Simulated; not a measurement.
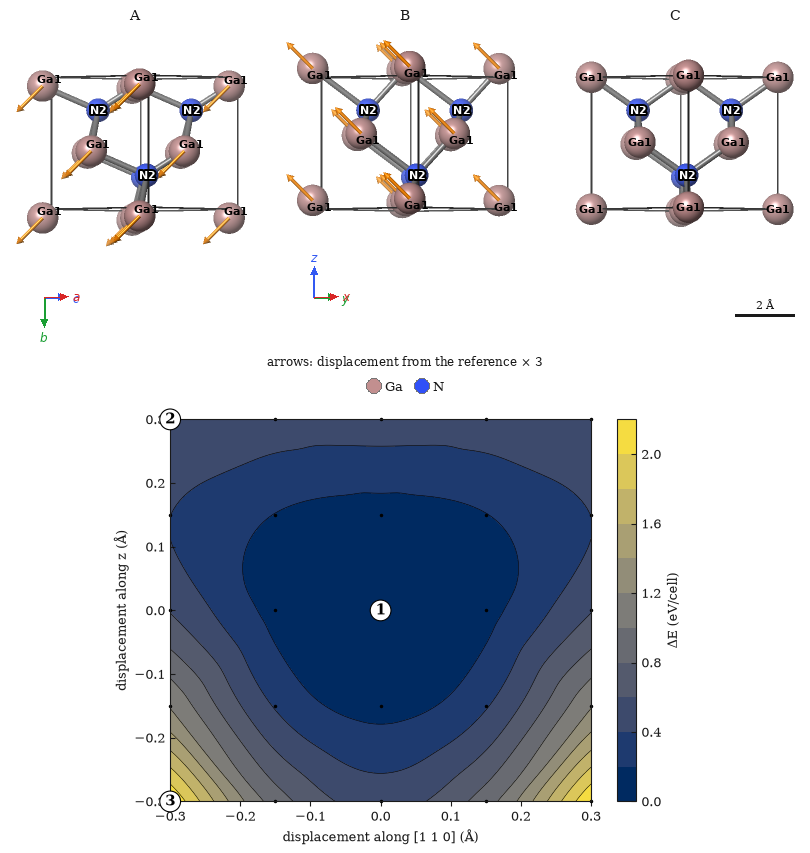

A crystal of GaN (F-43m): Ga1 (one in each cell of 2 atoms) is moved over the plane of the Cartesian directions [1 1 0] and z, all else fixed. The map is interpolated between the computed points (dots). The frames are shuffled; each belongs to one numbered point. Style: ball-and-stick. Shown: the conventional cell (4 times the calculation's cell), nearly along the normal of the scanned plane. Orange arrows: displacements from the reference. Lengths and directions refer to the drawn axes.

Method: DFT PBEsol, scalar-relativistic, plane waves, PAW. Settings: plane-wave cutoff 420 eV; k-point mesh 10 × 10 × 10; occupations gaussian; smearing width 0.05 eV; no spin polarisation. Energies (free energies at the smearing named) are counted from the cell as listed in its source, which wasn't relaxed.

Question: Which frame belongs to which numbered point?

Answer: Point 1 is frame C, at (0.00, 0.00) and 0.00 eV/cell; 2 is frame B, at (−0.30, 0.30) and 0.56 eV/cell; 3 is frame A, at (−0.30, −0.30) and 2.20 eV/cell. In pairs of (displacement along [1 1 0] (Å); displacement along z (Å)): the lowest computed point lies at (0.00, 0.00) (0.00 eV/cell), the highest at (−0.30, −0.30), (0.30, −0.30) (2.20 eV/cell).

Cost: 13 of the runs behind this (PBEsol single point; inputs of 2 atoms) needed 1.6 to 7.9 s of wall time each (median 7.3 s), on one thread (processor not recorded). The program was a development build.
